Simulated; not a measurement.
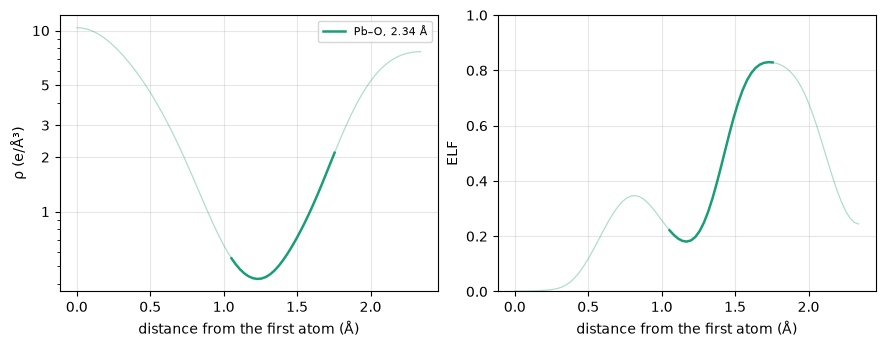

Figure. PbO. Valence charge density (pseudo) and ELF along straight lines between neighbouring atoms. Thin, pale parts lie inside the atomic spheres.

Space group P4/nmm.

Theory: DFT PBE+D3(BJ), scalar-relativistic, plane waves, PAW.

Core electrons are frozen (PAW), and the valence fields are smoothed inside the atomic spheres.

Question: What can be read from the curves?

Answer: Pb–O (2.34 Å): ρ at the midpoint is about 0.44 e/Å³; the ELF peaks at about 0.85 in the valence shell of O, 0.6 Å from its nucleus, and drops to about 0.20 between the two atoms.

A run of the PBE+D3(BJ) cell relaxation behind this (4 atoms in its input) took 53 s on one thread of Arm Neoverse V2. The host was shared with other jobs. The program was a development build.
